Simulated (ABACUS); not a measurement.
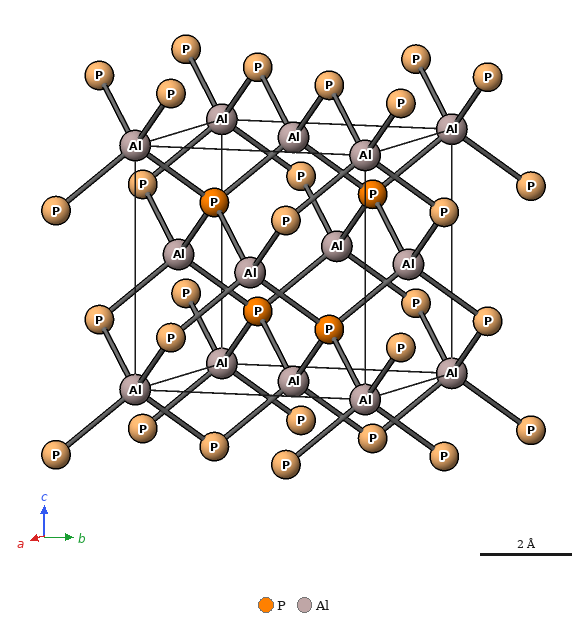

**Figure 1.** The structure as given in the input (ball-and-stick view of the cell 4 times as large as that of the calculation, set on its symmetry axes, seen slightly off an axis; neighbours outside the cell are drawn fainter).

# AlP: band-structure run

AlP (F-43m, 2 atoms in the cell), computed with Kohn-Sham DFT of a periodic cell, PBE, unnamed-code NC PBE, no spin polarisation (ABACUS 3.10.1).

The structure derives from an entry of the Crystallography Open Database. It belongs to a series of runs on one base structure; here: bands on the converged density.

### Input
```
INPUT_PARAMETERS
suffix              AlP
calculation         nscf
basis_type          lcao
pseudo_dir          ./
orbital_dir         ./
symmetry            -1
dft_functional      pbe
ecutwfc             100.0
pseudo_rcut         10
nspin               1
nbands              14
ks_solver           genelpa
smearing_method     fd
smearing_sigma      0.00367493
scf_thr             1e-07
scf_nmax            100
mixing_type         broyden
mixing_beta         0.7
init_chg            file
out_band            1
```

### File STRU
```
ATOMIC_SPECIES
P 30.9738 P.upf
Al 26.9815 Al.upf

NUMERICAL_ORBITAL
P_confined-atom_7au_3s3p2d1f.orb
Al_confined-atom_8au_3s3p2d1f.orb

LATTICE_CONSTANT
1.8897261246

LATTICE_VECTORS
0.0000000000 2.7255000000 2.7255000000
2.7255000000 0.0000000000 2.7255000000
2.7255000000 2.7255000000 0.0000000000

ATOMIC_POSITIONS
Direct

P
0.0
1
0.7500000000 0.7500000000 0.7500000000 1 1 1

Al
0.0
1
0.0000000000 0.0000000000 0.0000000000 1 1 1
```

### File KPT
```
K_POINTS
12
Line
0.00000000 0.00000000 0.00000000 10 // G
0.50000000 0.00000000 0.50000000 10 // X
0.50000000 0.25000000 0.75000000 10 // W
0.37500000 0.37500000 0.75000000 10 // K
0.00000000 0.00000000 0.00000000 10 // G
0.50000000 0.50000000 0.50000000 10 // L
0.62500000 0.25000000 0.62500000 10 // U
0.50000000 0.25000000 0.75000000 10 // W
0.50000000 0.50000000 0.50000000 10 // L
0.37500000 0.37500000 0.75000000 1 // K
0.62500000 0.25000000 0.62500000 10 // U
0.50000000 0.00000000 0.50000000 1 // X
```

Launched with:
```bash
OMP_NUM_THREADS=1 mpirun -np 4 abacus > log
```

### Log
```
ABACUS v3.10.1

               Atomic-orbital Based Ab-initio Computation at UStc

 ------------------------------------------------------------------------------------

 READING GENERAL INFORMATION
                           global_out_dir = OUT.AlP/
                           global_in_card = INPUT
                               pseudo_dir = ./
                              orbital_dir = ./
                                    DSIZE = 4
                                    GSIZE = 1

 READING UNITCELL INFORMATION
                                    ntype = 2
                  lattice constant (Bohr) = 1.88973
              lattice constant (Angstrom) = 1

 READING ATOM TYPE 1
                               atom label = P
                      L=0, number of zeta = 3
                      L=1, number of zeta = 3
                      L=2, number of zeta = 2
                      L=3, number of zeta = 1
             number of atom for this type = 1

 READING ATOM TYPE 2
                               atom label = Al
                      L=0, number of zeta = 3
                      L=1, number of zeta = 3
                      L=2, number of zeta = 2
                      L=3, number of zeta = 1
             number of atom for this type = 1

                        TOTAL ATOM NUMBER = 2
DIRECT COORDINATES
    atom                   x                   y                   z     mag                  vx                  vy                  vz
taud_P1            0.7500000000        0.7500000000        0.7500000000  0.0000        0.0000000000        0.0000000000        0.0000000000
taud_Al1            0.0000000000        0.0000000000        0.0000000000  0.0000        0.0000000000        0.0000000000        0.0000000000

                          Volume (Bohr^3) = 273.253
                             Volume (A^3) = 40.4919

 Lattice vectors: (Cartesian coordinate: in unit of a_0)
                   +0             +2.7255             +2.7255
              +2.7255                  +0             +2.7255
              +2.7255             +2.7255                  +0
 Reciprocal vectors: (Cartesian coordinate: in unit of 2 pi/a_0)
            -0.183453           +0.183453           +0.183453
            +0.183453           -0.183453           +0.183453
            +0.183453           +0.183453           -0.183453
 The esolver type has been set to : ksdft_lcao

                PAO radial cut off (Bohr) = 10

 Read in pseudopotential file is P.upf
                     pseudopotential type = NC
          exchange-correlation functional = PBE
                 nonlocal core correction = 1
                        valence electrons = 5
                                     lmax = 2
                           number of zeta = 2
                     number of projectors = 6
                           L of projector = 0
                           L of projector = 0
                           L of projector = 1
                           L of projector = 1
                           L of projector = 2
                           L of projector = 2
                PAO radial cut off (Bohr) = 10

 Read in pseudopotential file is Al.upf
                     pseudopotential type = NC
          exchange-correlation functional = PBE
                 nonlocal core correction = 1
                        valence electrons = 3
                                     lmax = 2
                           number of zeta = 2
                     number of projectors = 6
                           L of projector = 0
                           L of projector = 0
                           L of projector = 1
                           L of projector = 1
                           L of projector = 2
                           L of projector = 2
     initial pseudo atomic orbital number = 8

 SETUP THE ELECTRONS NUMBER
             electron number of element P = 5
       total electron number of element P = 5
            electron number of element Al = 3
      total electron number of element Al = 3
            AUTOSET number of electrons:  = 8
                           occupied bands = 4
                                   NLOCAL = 58
                                   NBANDS = 14
                                   NBANDS = 14
                                   NLOCAL = 58

 SETUP THE PLANE WAVE BASIS
 energy cutoff for charge/potential (unit:Ry) = 400
            fft grid for charge/potential = [ 48, 48, 48 ]
                        fft grid division = [ 4, 4, 4 ]
        big fft grid for charge/potential = [ 12, 12, 12 ]
                                     nbxx = 432
                                     nrxx = 27648

 SETUP PLANE WAVES FOR CHARGE/POTENTIAL
                    number of plane waves = 36853
                         number of sticks = 1483

 PARALLEL PW FOR CHARGE/POTENTIAL
     PROC   COLUMNS(POT)             PW
        1            371           9214
        2            370           9213
        3            372           9213
        4            370           9213
 --------------- sum -------------------
        4           1483          36853
                            number of |g| = 356
                                  max |g| = 36.179
                                  min |g| = 0.269239

----------- Double Check Mixing Parameters Begin ------------
mixing_type: broyden
mixing_beta: 0.7
mixing_gg0: 1
mixing_gg0_min: 0.1
mixing_ndim: 8
----------- Double Check Mixing Parameters End ------------

 SETUP K-POINTS
                                    nspin = 1
                                   nkstot = 102
K-POINTS DIRECT COORDINATES
 KPOINTS    DIRECT_X    DIRECT_Y    DIRECT_Z  WEIGHT
       1  0.00000000  0.00000000  0.00000000  1.0000
       2  0.05000000  0.00000000  0.05000000  1.0000
       3  0.10000000  0.00000000  0.10000000  1.0000
       4  0.15000000  0.00000000  0.15000000  1.0000
       5  0.20000000  0.00000000  0.20000000  1.0000
       6  0.25000000  0.00000000  0.25000000  1.0000
       7  0.30000000  0.00000000  0.30000000  1.0000
       8  0.35000000  0.00000000  0.35000000  1.0000
       9  0.40000000  0.00000000  0.40000000  1.0000
      10  0.45000000  0.00000000  0.45000000  1.0000
      11  0.50000000  0.00000000  0.50000000  1.0000
      12  0.50000000  0.02500000  0.52500000  1.0000
      13  0.50000000  0.05000000  0.55000000  1.0000
      14  0.50000000  0.07500000  0.57500000  1.0000
      15  0.50000000  0.10000000  0.60000000  1.0000
      16  0.50000000  0.12500000  0.62500000  1.0000
      17  0.50000000  0.15000000  0.65000000  1.0000
      18  0.50000000  0.17500000  0.67500000  1.0000
      19  0.50000000  0.20000000  0.70000000  1.0000
      20  0.50000000  0.22500000  0.72500000  1.0000
      21  0.50000000  0.25000000  0.75000000  1.0000
      22  0.48750000  0.26250000  0.75000000  1.0000
      23  0.47500000  0.27500000  0.75000000  1.0000
      24  0.46250000  0.28750000  0.75000000  1.0000
      25  0.45000000  0.30000000  0.75000000  1.0000
      26  0.43750000  0.31250000  0.75000000  1.0000
      27  0.42500000  0.32500000  0.75000000  1.0000
      28  0.41250000  0.33750000  0.75000000  1.0000
      29  0.40000000  0.35000000  0.75000000  1.0000
      30  0.38750000  0.36250000  0.75000000  1.0000
[... 72 further k points ...]

           k-point number in this process = 102
       minimum distributed K point number = 102

[... K-POINTS CARTESIAN COORDINATES: 102 rows ...]

[... K-POINTS DIRECT COORDINATES: 102 rows ...]

 SETUP PLANE WAVES FOR WAVE FUNCTIONS
     energy cutoff for wavefunc (unit:Ry) = 100
              fft grid for wave functions = [ 48, 48, 48 ]
                    number of plane waves = 5601
                         number of sticks = 421

 PARALLEL PW FOR WAVE FUNCTIONS
     PROC   COLUMNS(POT)             PW
        1            105           1400
        2            106           1402
        3            105           1399
        4            105           1400
 --------------- sum -------------------
        4            421           5601

 SET NONLOCAL PSEUDOPOTENTIAL PROJECTORS
 SET NONLOCAL PSEUDOPOTENTIAL PROJECTORS
 max number of nonlocal projetors among all species is 6

 -------------------------------------------
 NONSELF-CONSISTENT
 -------------------------------------------

 SETUP SEARCHING RADIUS FOR PROGRAM TO SEARCH ADJACENT ATOMS
                  longest orb rcut (Bohr) = 8
   longest nonlocal projector rcut (Bohr) = 2.4
                     search radius (Bohr) = 20.8
              searching radius is (Bohr)) = 20.8
         searching radius unit is (Bohr)) = 1.89
                         PeriodicBoundary = 1
                        Radius(unit:lat0) = 11
                                   glayer = [ 5, 5, 5 ]
                             glayer_minus = [ 4, 4, 4 ]

Find the coordinate range of the input atom(unit:lat0).
                                  min_tau = [ -21.8, -21.8, -21.8 ]
                                  max_tau = [ 25.9, 25.9, 25.9 ]
                                BoxNumber = [ 9, 9, 9 ]

 SETUP EXTENDED REAL SPACE GRID FOR GRID INTEGRATION
                          real space grid = [ 48, 48, 48 ]
                 big cell numbers in grid = [ 12, 12, 12 ]
             meshcell numbers in big cell = [ 4, 4, 4 ]
                        extended fft grid = [ 17, 17, 17 ]
                dimension of extened grid = [ 47, 47, 47 ]
                            UnitCellTotal = 125
              Atom number in sub-FFT-grid = 2
    Local orbitals number in sub-FFT-grid = 58
                                ParaV.nnr = 68035
                                 init_chg = file
 try to read charge from file
 Read in the charge density: OUT.AlP//AlP-CHARGE-DENSITY.restart

 LCAO ALGORITHM --------------- ION=   1  ELEC=   1--------------------------------
[... levels at 102 k points of this process ...]

 Density error is 0.00000000000
----------------------------------------------------------
     Energy           Rydberg                 eV
----------------------------------------------------------
 E_KohnSham     -26.2529217000       -357.1893242680
 E_KS(sigma->0) -26.2529216991       -357.1893242553
 E_Harris       -26.2529217000       -357.1893242680
 E_band         0.3452204577         4.6969652906
 E_one_elec     3.3770137542         45.9466292816
 E_Hartree      1.8337501399         24.9494506103
 E_xc           -13.9949750728       -190.4114043582
 E_Ewald        -17.4687105194       -237.6739997763
 E_entropy(-TS) -0.0000000019        -0.0000000255
 E_descf        0.0000000000         0.0000000000
 E_exx          0.0000000000         0.0000000000
 E_Fermi        0.4330038436         5.8913195293
----------------------------------------------------------

 charge density convergence is achieved
 final etot is -357.18932427 eV
 EFERMI = 5.8913195293 eV

 STATE ENERGY(eV) AND OCCUPATIONS    NSPIN == 1
 1/102 kpoint (Cartesian) = 0.0000 0.0000 0.0000 (1160 pws)
       1       -6.44043      0.0196078
       2        5.07454      0.0196078
       3        5.07454      0.0196078
       4        5.07454      0.0196078
       5        8.40484    2.88605e-24
       6        9.64485    4.89382e-35
       7        9.64485    4.89382e-35
       8        9.64485    4.89382e-35
       9        13.9193    3.64958e-72
      10        13.9193    3.64958e-72
      11        15.4396    2.27417e-85
      12        17.3822        0.00000
      13        17.3822        0.00000
      14        17.3822        0.00000

 2/102 kpoint (Cartesian) = 0.0000 0.018345 0.0000 (1152 pws)
       1       -6.41046      0.0196078
       2        4.84363      0.0196078
       3        4.98590      0.0196078
       4        4.98590      0.0196078
       5        8.65025    2.13157e-26
       6        9.53063    4.80627e-34
       7        9.78469    2.98587e-36
       8        9.78469    2.98587e-36
       9        13.5854    2.90271e-69
      10        13.9675    1.39276e-72
      11        15.6287    5.18773e-87
      12        17.4596        0.00000
      13        17.4596        0.00000
      14        17.6184        0.00000

 3/102 kpoint (Cartesian) = 0.0000 0.036691 0.0000 (1154 pws)
       1       -6.30694      0.0196078
       2        4.29384      0.0196078
       3        4.75214      0.0196078
       4        4.75214      0.0196078
       5        9.20060    3.53523e-31
       6        9.23700    1.70696e-31
       7        10.1711    1.31549e-39
       8        10.1711    1.31549e-39
       9        12.8748    4.30818e-63
      10        14.1119    7.74706e-74
      11        16.1621        0.00000
      12        17.6901        0.00000
      13        17.6901        0.00000
      14        18.0937        0.00000

 4/102 kpoint (Cartesian) = 0.0000 0.055036 0.0000 (1161 pws)
       1       -6.12773      0.0196078
       2        3.61476      0.0196078
       3        4.43885      0.0196078
       4        4.43885      0.0196078
       5        8.82123    6.97479e-28
       6        9.71818    1.12912e-35
       7        10.7358    1.63740e-44
       8        10.7358    1.63740e-44
       9        12.2883    5.35428e-58
      10        14.3524    6.32017e-76
      11        16.9500        0.00000
      12        18.0668        0.00000
      13        18.0668        0.00000
      14        18.6165        0.00000

 5/102 kpoint (Cartesian) = 0.0000 0.073381 0.0000 (1151 pws)
       1       -5.87975      0.0196078
       2        2.89722      0.0196078
       3        4.10318      0.0196078
       4        4.10318      0.0196078
       5        8.37969    4.77213e-24
       6        9.68787    2.07018e-35
       7        11.4184    1.92689e-50
       8        11.4184    1.92689e-50
       9        12.3784    8.84343e-59
      10        14.6875    7.75845e-79
      11        17.8954        0.00000
      12        18.5686        0.00000
      13        18.5686        0.00000
      14        19.1951        0.00000

 6/102 kpoint (Cartesian) = 0.0000 0.091726 0.0000 (1153 pws)
       1       -5.57221      0.0196078
       2        2.17967      0.0196078
       3        3.78256      0.0196078
       4        3.78256      0.0196078
       5        7.94560    2.81311e-20
       6        9.17689    5.67949e-31
       7        12.1786    4.80272e-57
       8        12.1786    4.80272e-57
       9        13.1150    3.53652e-65
      10        15.1143    1.52382e-82
      11        18.8919        0.00000
      12        19.1325        0.00000
      13        19.1325        0.00000
      14        19.8888        0.00000

[... levels at 96 further k points ...]

 --------------------------------------------
 !FINAL_ETOT_IS -357.1893242680071 eV
 --------------------------------------------

 Output bands in file: OUT.AlP/BANDS_1.dat
```

### Standard output
```
ABACUS v3.10.1

               Atomic-orbital Based Ab-initio Computation at UStc

 UNIFORM GRID DIM        : 48 * 48 * 48
 UNIFORM GRID DIM(BIG)   : 12 * 12 * 12
 ---------------------------------------------------------
 ---------------------------------------------------------
 SPIN    KPOINTS         PROCESSORS  THREADS     NBASE
 1       102             4           4           58
 ---------------------------------------------------------
 Use Systematically Improvable Atomic bases
 ---------------------------------------------------------
 ELEMENT ORBITALS        NBASE       NATOM       XC
 P       3s3p2d1f-7au    29          1
 Al      3s3p2d1f-8au    29          1
 ---------------------------------------------------------
 Initial plane wave basis and FFT box
 ---------------------------------------------------------
 -------------------------------------------
 NONSELF-CONSISTENT :
 -------------------------------------------
 START CHARGE      : file
 ITER       ETOT/eV          EDIFF/eV         DRHO     TIME/s
 GE1     -3.57189324e+02   0.00000000e+00   0.0000e+00   0.50
```

### Results in brief

| quantity | value |
| --- | --- |
| outcome | converged |
| space group (tolerance 0.01 Å) | F-43m (216) |
| electrons treated | 8 |
| Fermi energy of the self-consistent step | 5.920 eV |
| gap on the band path | 1.58 eV |
| hardware | 4 threads of Intel Xeon (Granite Rapids), 16 GiB of memory available, shared host |
| wall time | 1 s (CPU time 3.7 s) |
| peak memory | 0.56 GiB |

### Remarks

Points of doubt noted for this run: home made orbitals.
